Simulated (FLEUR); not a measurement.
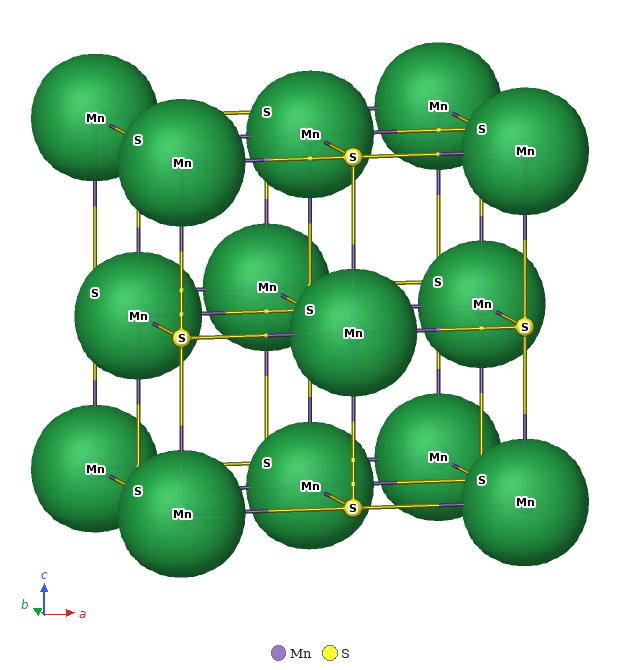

MnS. Isosurfaces of the spin density at +0.2 (green) and −0.2 e/Å³ (red), seen slightly off an axis. Sticks mark near contacts.

Space group Fm-3m; spin-polarised.

Method: Kohn-Sham DFT of a periodic cell, PBEsol, all-electron (FLEUR MaX-R8.1 (later development tree)).

The calculation treats all electrons.

> Describe the spin distribution.

The spin density sits on Mn: +4.3 μB (×4) in one cell of 8 atoms, with smaller moments on other sites: S (up to +0.13 μB): parallel moments, as they must be, since the calculation's own cell holds one magnetic site. The cell of the calculation (2 atoms) carries 4.7 μB of net spin moment.

Run time: the PBEsol single point behind this (2 atoms in its input) took 2.5 min on one thread of Intel Xeon Platinum 8488C (Sapphire Rapids). The host was shared with other jobs, which can slow a run.
